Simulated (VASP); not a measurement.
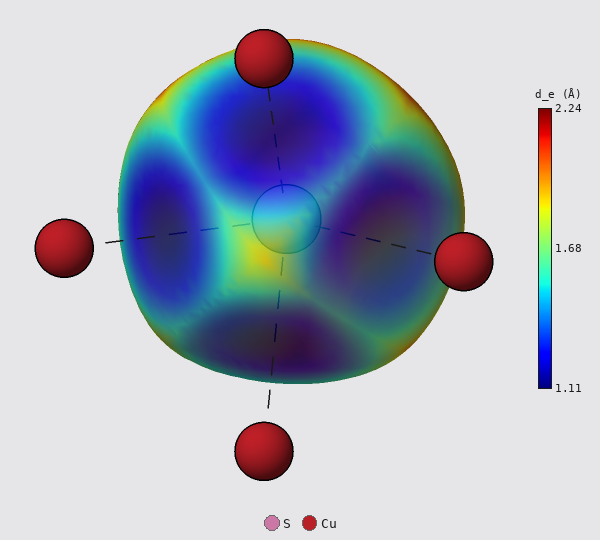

Hirshfeld surface computed for one S atom in TlCu$_{2}$S$_{2}$ in space group I4/mmm, coloured by d_e. Dashed lines lead to the closest neighbours outside.

The surface is where the fragment's share of the procrystal density (the sum of the densities of spherically averaged neutral Hartree-Fock atoms) equals one half. d_i and d_e are the distances from the surface to the nearest nucleus inside and outside. From Rb on the atoms have core potentials, so only their outer electrons count.

Source of the atomic positions: an entry of the Crystallography Open Database, as set up for an electronic-structure calculation.

```cif
data_structure
_symmetry_space_group_name_H-M 'I4/mmm'
_symmetry_Int_Tables_number 139
_cell_length_a 3.7771
_cell_length_b 3.7771
_cell_length_c 13.3791
_cell_angle_alpha 90.000
_cell_angle_beta 90.000
_cell_angle_gamma 90.000
_cell_volume 190.87
loop_
_atom_site_label
_atom_site_type_symbol
_atom_site_symmetry_multiplicity
_atom_site_Wyckoff_symbol
_atom_site_fract_x
_atom_site_fract_y
_atom_site_fract_z
_atom_site_occupancy
Tl1 Tl 2 a 0.00000 0.00000 0.00000 1
Cu1 Cu 4 d 0.50000 0.00000 0.25000 1
S1 S 4 e 0.50000 0.50000 0.14000 1
```

What is the shortest distance from the fragment to an atom outside it?

S–Cu, 2.39 Å.

How is the surface shared among contacts (nearest atom inside ··· nearest atom outside)?

S···Cu 57 %, S···Tl 39 %, S···S 3.4 %. The surface faces 9 neighbours with more than 2 % of its area each: 4 Cu + 4 Tl + 1 S.

Give the size and shape of the surface.

It encloses about 16.0 Å³, has an area of about 31 Å² and a globularity of 0.98 (1 for a sphere).

The PBE single point behind this (5 atoms in its input) took 9.8 min on one MPI rank of AMD EPYC 9R45 (Zen 5). The command was `mpirun -np 1 vasp_std > vasp.out`. The host was shared with other jobs, which can slow a run.
